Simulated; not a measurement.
ZrGeSb. A set of calculations on one system.

Space group P4/nmm. The cell comes from a database of computed structures, not from a measurement.

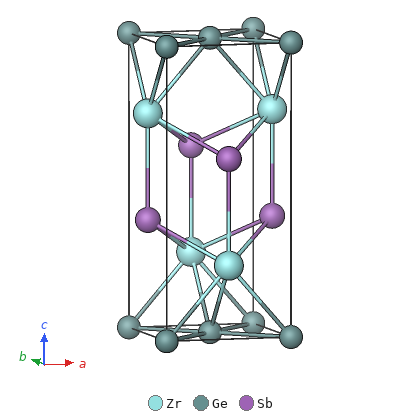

The conventional cell.

```
CELL_PARAMETERS angstrom
3.82163 0.00000 0.00000
0.00000 3.82163 0.00000
0.00000 0.00000 8.71515
ATOMIC_POSITIONS crystal
Zr 0.50000 0.00000 0.24941
Zr 0.00000 0.50000 0.75059
Ge 0.50000 0.50000 0.00000
Ge 0.00000 0.00000 0.00000
Sb 0.50000 0.00000 0.61167
Sb 0.00000 0.50000 0.38833
```

Theory: DFT PBE, scalar-relativistic, plane waves, PAW.

Core electrons are frozen (PAW), so the maps are meaningful between the atoms, not at the nuclei.

Part 1: Bonding charge

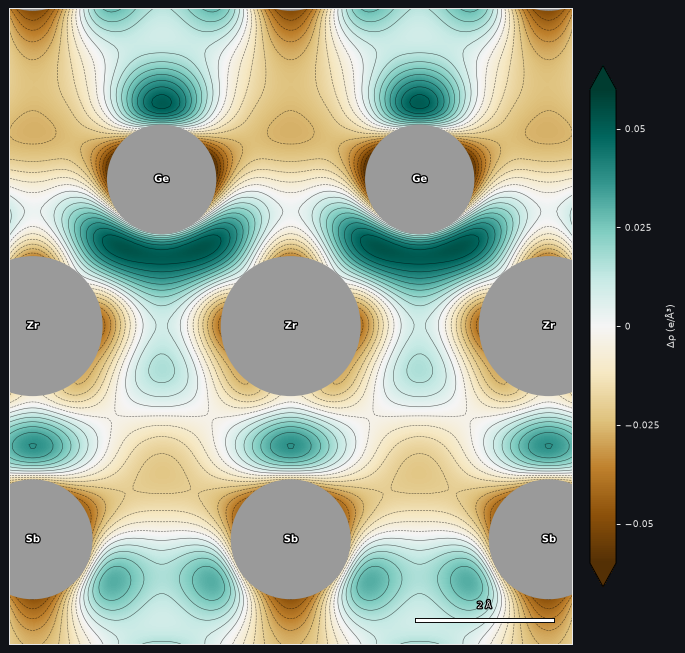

*Deformation density (self-consistent density less superposed neutral spherical atoms): a map on the (100) plane of the conventional cell, with grey discs over the atomic cores. Cores are masked to 1.0 Å (Zr), 0.8 Å (Ge) and 0.9 Å (Sb).*

> Read the map: where is density gained and where lost?

Ge–Ge (2.70 Å): Δρ is +0.03 e/Å³ at the midpoint (this contact isn't in the plane drawn).
Ge–Zr (2.89 Å): Δρ is +0.04 e/Å³ at the midpoint.
Sb–Zr (2.96 Å): Δρ is +0.05 e/Å³ at the midpoint (this contact isn't in the plane drawn).
Sb–Sb (3.33 Å): Δρ is +0.010 e/Å³ at the midpoint (this contact isn't in the plane drawn).
Over the whole cell, outside the masked cores, the largest gain, 0.05 e/Å³, lies 1.2 Å from a germanium nucleus and 1.7 Å from a zirconium one, and the largest loss lies at the edge of the masked core of Ge.
In all about 0.19 e an atom is rearranged against the free atoms.
Bader charges: Zr +1.32, Ge −0.57 and Sb −0.75 e.

Part 2: One group of states

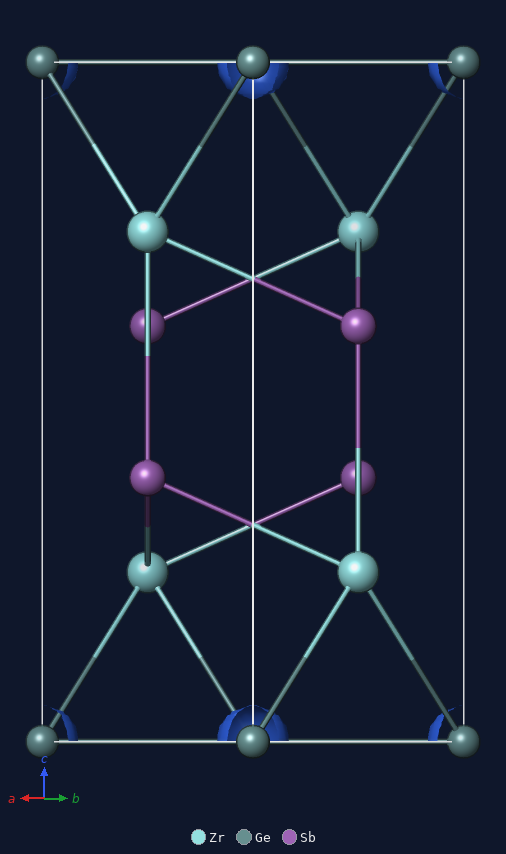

Density of the Kohn–Sham states from −24.27 to −23.86 eV about the Fermi level (a separate group of bands (semicore or deep states)), scaled to one electron a cell: blue surface at 0.3 1/Å³, in the conventional cell seen along [110].

> Which atoms and orbitals make up these states?

Löwdin projections on the PAW files' atomic orbitals give Ge 3d (over 95 %).
In space (atomic cells sized by Bader volumes) the density divides as Ge over 95 %, Zr little and Sb little.
It nearly vanishes midway along the shortest Ge–Ge contact.
It nearly vanishes midway along the shortest Ge–Zr contact.
The group holds 20 electrons when full, in the cell of the calculation (6 atoms).
Little of the density lies between the atoms' surroundings.

Part 3: Moving an atom

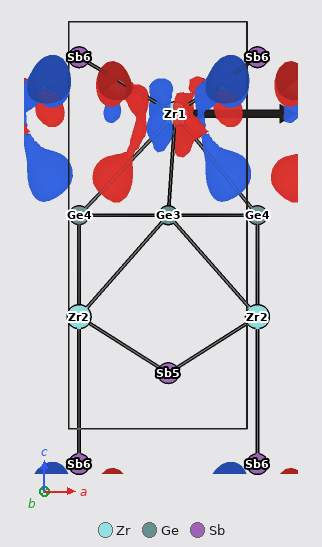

Zr1 was moved by 0.15 Å along [1 0 0] in the axes of the cell drawn (arrow, not to scale). Change of the density less the rigid motion of the neutral atom's own density: blue surfaces at +0.008 and red ones at −0.008 e/Å³, in the cell of the calculation (origin moved) seen along the b axis.

> How do the electrons respond beyond following the atom?

About 0.12 e is rearranged in the cell. Outside the cores the largest gain, 0.017 e/Å³, lies 0.9 Å from a germanium nucleus, and the largest loss, 0.015 e/Å³, lies 1.0 Å from a germanium nucleus.

> How much does the computed force on the atom change?

The force on it changes by 1.44 eV/Å along the move, against it: a stiffness of about 9.6 eV/Å² for this sublattice shift.

Part 4: Change of volume

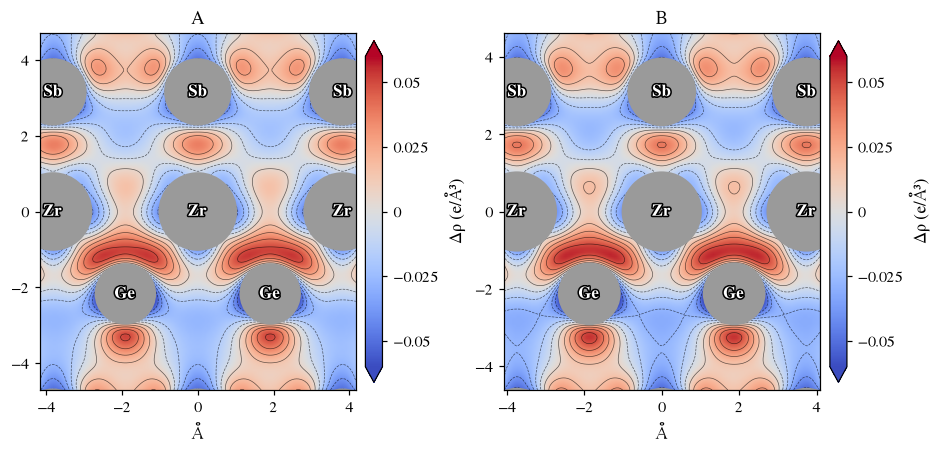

ZrGeSb: deformation density on the (100) plane of the conventional cell at two volumes, with the same fractional coordinates and one colour scale. Grey discs cover the cores. Panel B has 94 % of the volume of panel A.

> How do bonds, bonding charge and pressure respond to this change of volume?

From A to B, Ge–Zr goes from 2.89 to 2.84 Å, and Δρ at its midpoint from +0.040 to +0.043 e/Å³.
- The pressure is 0.9 GPa in A and 8.2 GPa in B.
- Bader charges in A: Zr +1.32, Ge −0.57 and Sb −0.75 e; in B: Zr +1.29, Ge −0.56 and Sb −0.73 e.
- The rearranged charge is 0.19 e an atom in A and 0.19 e in B.

Part 5: Putting it together

Charge passes from Zr (Pauling electronegativity 1.33, the largest loss an atom) to Sb (2.05, the largest gain), the direction that the scale predicts. The two pressures give a mean stiffness −ΔP/Δln V of about 118 GPa over this range, with the atoms held at their fractional positions.

Run times: 55 s (base cell), 34 s (state densities), 110 s (moved atom) and 54 s (scaled cell), on 2 threads of Arm Neoverse N1 (shared host).
